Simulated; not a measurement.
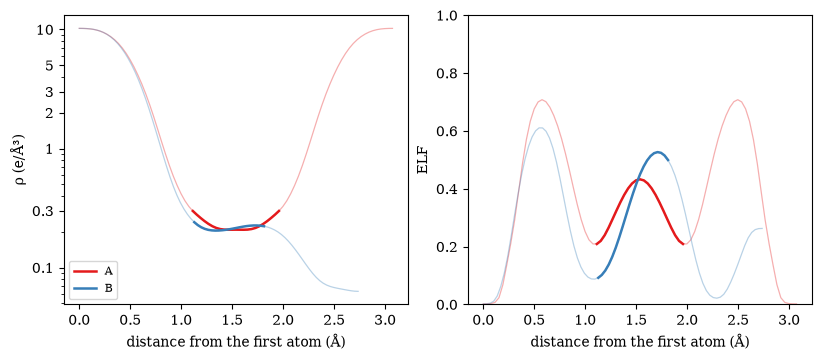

*TiAl. Valence charge density (pseudo) and ELF along straight lines between neighbouring atoms. Thin, pale parts lie inside the atomic spheres.*

Space group P4/mmm; a cell that goes back to a database of computed crystals (as listed there, or changed since), not necessarily the ambient phase; computed without spin polarisation.

The calculation used an electronic-structure code, DFT PBEsol, scalar-relativistic, plane waves, PAW.

Core electrons are frozen (PAW), and the valence fields are smoothed inside the atomic spheres.

Input file:

```
crystal:
  lattice:
    - [3.1997188221, 0.0, 0.0]
    - [0.0, 3.1997188221, 0.0]
    - [0.0, 0.0, 3.0717300692]
  atoms:
    - { symbol: Ti, position: [0.0, 0.0, 0.0] }
    - { symbol: Al, position: [0.5, 0.5, 0.5] }
basis:
  ecutwfc: 420
kpoints:
  mp_grid: { grid: [22, 22, 22] }
hamiltonian:
  xc: pbesol
scf:
  occupations: { method: gaussian, width: 0.15 }
output:
  forces: true
  stress: true
  eigenvalues: true
  write_density: true
  write_potential: true
  elf: true
  volumetric_format: npy
```

Run with:

```sh
dft run input.yaml --threads 1 --pin off --max-ram 2560MiB --backend cpu --events-out ev --progress --plain --runs-dir out
```

Below, planes, directions and counts refer to the conventional cell (a = 3.20 Å, b = 3.20 Å, c = 3.07 Å, α = 90.00°, β = 90.00°, γ = 90.00°).

Q: Which curve belongs to which contact (Ti–Al and Ti–Ti)? The first atom named is at distance zero.

A: Curve A: Ti–Ti (3.07 Å): the density is about 0.21 e/Å³ at the midpoint; the ELF is about 0.45 at the midpoint. Curve B: Ti–Al (2.73 Å): ρ at the midpoint is about 0.2 e/Å³; the ELF is about 0.25 at the midpoint (no shared electron pair shows on this line).

The PBEsol single point behind this (2 atoms in its input) took 9.8 s on one thread of AMD EPYC 9R45 (Zen 5), with a peak memory of 0.65 GiB. The host was shared with other jobs. The program was a development build.
